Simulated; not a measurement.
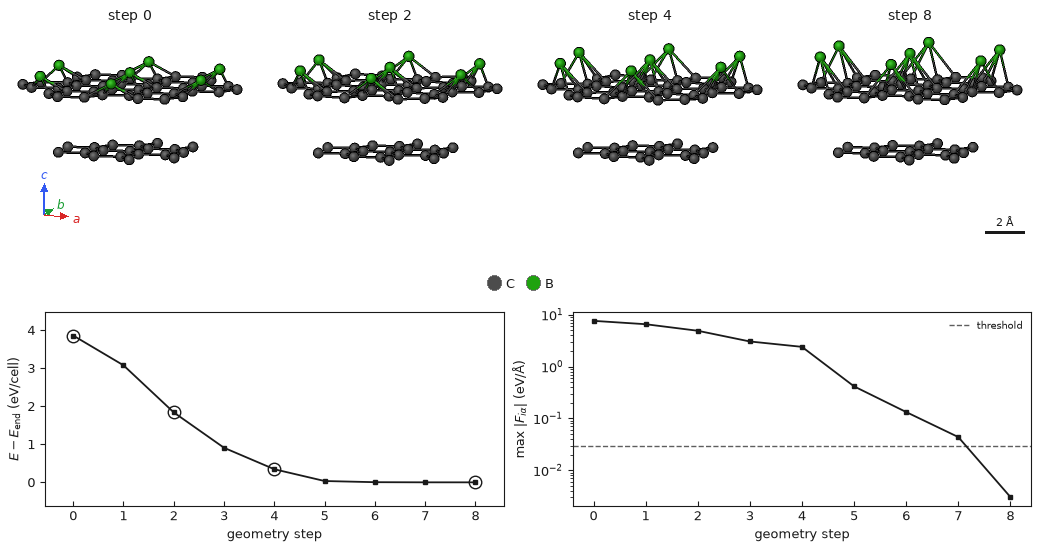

Frames of a constrained relaxation of a slab of composition BC32 (cut from the P6_3/mmc phase), marked on the history of the run. Style: ball-and-stick. Shown: the atoms within 5.8 Å of the atom that moves most (axes of the 2 × 1 repeat of the cell, outlined in the plane, without the vacuum (origin shifted)), slightly off an axis.

Case: B put at a hollow C-C site. The slab is the (0 0 1) face of C with B on it. 16 atoms are held fixed.

Computed with an electronic-structure code, DFT PBE+D3(BJ), scalar-relativistic, plane waves, PAW.

The input:
```yaml
crystal:
  lattice:
    - [4.9299593294, 0.0, 0.0]
    - [-2.4649796647, 4.2694700189, 0.0]
    - [0.0, 0.0, 29.1076490176]
  atoms:
    - { symbol: C, position: [0.0, 0.0, 0.2920194699] }
    - { symbol: C, position: [0.0, 0.5, 0.2920194699] }
    - { symbol: C, position: [0.5, 0.0, 0.2920194699] }
    - { symbol: C, position: [0.5, 0.5, 0.2920194699] }
    - { symbol: C, position: [0.3333333333, 0.1666666667, 0.2920194618] }
    - { symbol: C, position: [0.3333333333, 0.6666666667, 0.2920194618] }
    - { symbol: C, position: [0.8333333333, 0.1666666667, 0.2920194618] }
    - { symbol: C, position: [0.8333333333, 0.6666666667, 0.2920194618] }
    - { symbol: C, position: [0.0, 0.0, 0.4077696722] }
    - { symbol: C, position: [0.0, 0.5, 0.4077696722] }
    - { symbol: C, position: [0.5, 0.0, 0.4077696722] }
    - { symbol: C, position: [0.5, 0.5, 0.4077696722] }
    - { symbol: C, position: [0.1666666667, 0.3333333333, 0.4077696641] }
    - { symbol: C, position: [0.1666666667, 0.8333333333, 0.4077696641] }
    - { symbol: C, position: [0.6666666667, 0.3333333333, 0.4077696641] }
    - { symbol: C, position: [0.6666666667, 0.8333333333, 0.4077696641] }
    - { symbol: C, position: [0.0, 0.0, 0.5235198743] }
    - { symbol: C, position: [0.0, 0.5, 0.5235198743] }
    - { symbol: C, position: [0.5, 0.0, 0.5235198743] }
    - { symbol: C, position: [0.5, 0.5, 0.5235198743] }
    - { symbol: C, position: [0.3333333333, 0.1666666667, 0.5235198662] }
    - { symbol: C, position: [0.3333333333, 0.6666666667, 0.5235198662] }
    - { symbol: C, position: [0.8333333333, 0.1666666667, 0.5235198662] }
    - { symbol: C, position: [0.8333333333, 0.6666666667, 0.5235198662] }
    - { symbol: C, position: [0.0, 0.0, 0.6392700766] }
    - { symbol: C, position: [0.0, 0.5, 0.6392700766] }
    - { symbol: C, position: [0.5, 0.0, 0.6392700766] }
    - { symbol: C, position: [0.5, 0.5, 0.6392700766] }
    - { symbol: C, position: [0.1666666667, 0.3333333333, 0.6392700685] }
    - { symbol: C, position: [0.1666666667, 0.8333333333, 0.6392700685] }
    - { symbol: C, position: [0.6666666667, 0.3333333333, 0.6392700685] }
    - { symbol: C, position: [0.6666666667, 0.8333333333, 0.6392700685] }
    - { symbol: B, position: [0.3333333333, 0.1666666667, 0.6646929474] }
basis:
  ecutwfc: 420
kpoints:
  mp_grid: { grid: [6, 6, 1] }
hamiltonian:
  xc: pbe
  dispersion: d3bj
scf:
  occupations: { method: gaussian, width: 0.1 }
output:
  forces: true
  eigenvalues: true
  write_density: true
  write_potential: true
  elf: true
  volumetric_format: npy
relax:
  adjacent_minimum: "off"
  f_tol: 0.03
  max_steps: 70
  constraints: [{ sites: [0, 1, 2, 3, 4, 5, 6, 7, 8, 9, 10, 11, 12, 13, 14, 15] }]
efield:
  axis: 3
  dipole_correction: true
  ramp_width: 0.04
```

Run as
```bash
dft run input.yaml --threads 4 --pin off --max-ram 10240MiB --backend cpu --events-out ev --progress --plain --runs-dir out
```

Question: Describe the path.

Answer: The largest move is that of B33, 1.02 Å along the normal (+c). Largest moves by element: B 1.02 Å, C 0.03 Å. The cell doesn't change. Near-neighbour distances that change, for instance: C25–B33 1.604 → 2.290 Å, C25–C29 1.423 → 1.429 Å. The energy falls by 3.859 eV per cell of the calculation in 8 geometry steps. Largest force component: 7.6 eV/Å at the start, 0.003 eV/Å at the end. The run took 38 s on 4 threads of AMD EPYC 9R45 96-Core Processor (Zen 5), with other jobs on the host, peak memory 1.6 GiB. From step 0 to 2: B33 moves most (0.29 Å), energy −2.021 eV per cell of the calculation. From step 2 to 4: B33 moves most (0.39 Å), energy −1.494 eV per cell of the calculation. From step 4 to 8: B33 moves most (0.34 Å), energy −0.344 eV per cell of the calculation.

Limits of the set-up: the periodic images lie only 4.9 Å apart, so the values are limited by the cell's size.
